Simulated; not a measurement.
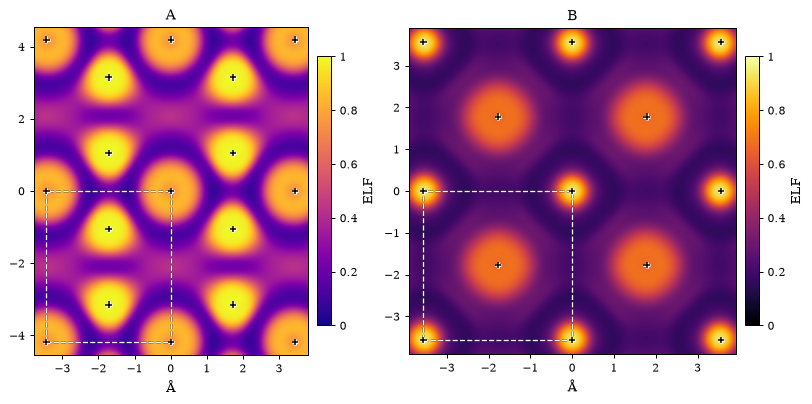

The electron localisation function of 2 systems, each on a plane through atoms (crosses mark nuclei in the plane).

Method: DFT LDA, scalar-relativistic, plane waves, PAW.

System 1: Cu3Pt, the (010) plane of the conventional cell. Space group Pm-3m; computed pressure about 15 GPa in this cell; computed without spin polarisation.

```yaml
crystal:
  lattice:
    - [3.55881, 0.00000, 0.00000]
    - [0.00000, 3.55881, 0.00000]
    - [0.00000, 0.00000, 3.55881]
  atoms:
    - { symbol: Cu, position: [0.00000, 0.50000, 0.50000] }
    - { symbol: Cu, position: [0.50000, 0.00000, 0.50000] }
    - { symbol: Cu, position: [0.50000, 0.50000, 0.00000] }
    - { symbol: Pt, position: [0.00000, 0.00000, 0.00000] }
```

System 2: HfH2, the (100) plane of the conventional cell. Space group I4/mmm.

Which map belongs to which system?

Panel A is system 2, HfH2: the plane holds Hf and H. Hf–H (2.02 Å): the ELF climbs to about 1 towards the hydrogen. Panel B is system 1, Cu3Pt: the plane holds Cu and Pt. Cu–Pt (2.52 Å): the ELF is about 0.30 at the midpoint (no localised pair shows between them).

Run times: of two timed runs behind this (LDA cell relaxation; inputs of 3 to 4 atoms), the shorter took 69 s of wall time and the longer 73 s, on one thread of Arm Neoverse V1 or Intel Xeon Platinum 8259CL (Skylake/Cascade Lake). The hosts were shared, and the program was a development build.
